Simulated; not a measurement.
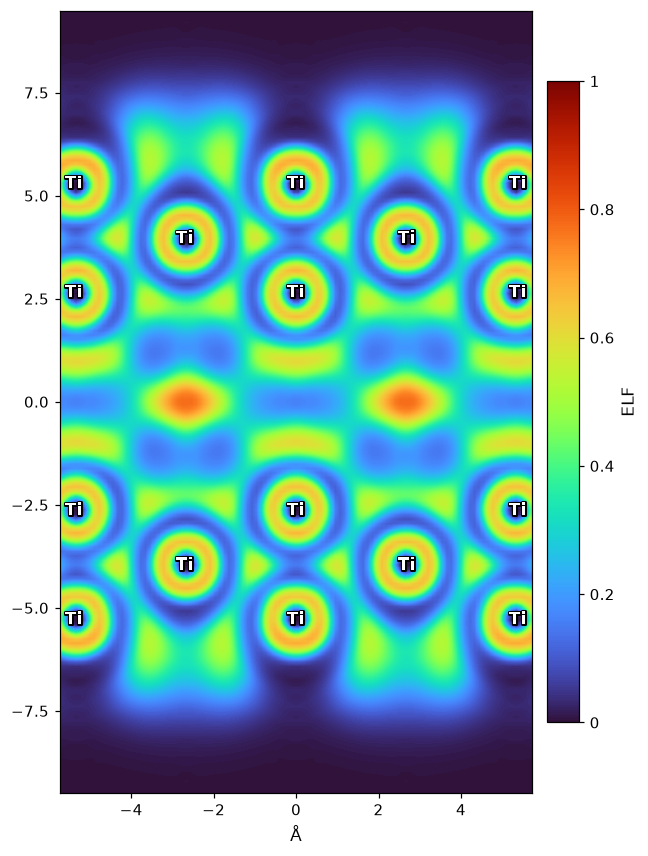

Ti (slab). ELF on the (110) plane of the calculation cell, a cut from vacuum to vacuum.

Not relaxed (largest force component 0.3 eV/Å); computed without spin polarisation.

The calculation used DFT PBE, scalar-relativistic, plane waves, PAW.

Core electrons are frozen (PAW), and the valence fields are smoothed inside the atomic spheres.

**Describe what can be read from this map.**

The plane passes through Ti nuclei.
Ti–Ti (2.64 Å): the ELF is about 0.15 at the midpoint (no shared electron pair shows on this line).
The features right at Ti lie inside the PAW spheres, where the map follows smoothed inner orbitals and isn't to be read closely.

**Does the calculation make it a metal, or give it a gap?**

It has no gap at the Fermi level at this level of theory.

Timing: the PBE single point behind this (9 atoms in its input) took 75 s of wall time on one thread of virtual AMD Turin (Zen 5), with a peak memory of 0.82 GiB. The host was shared, so the time is rough. The program was a development build.
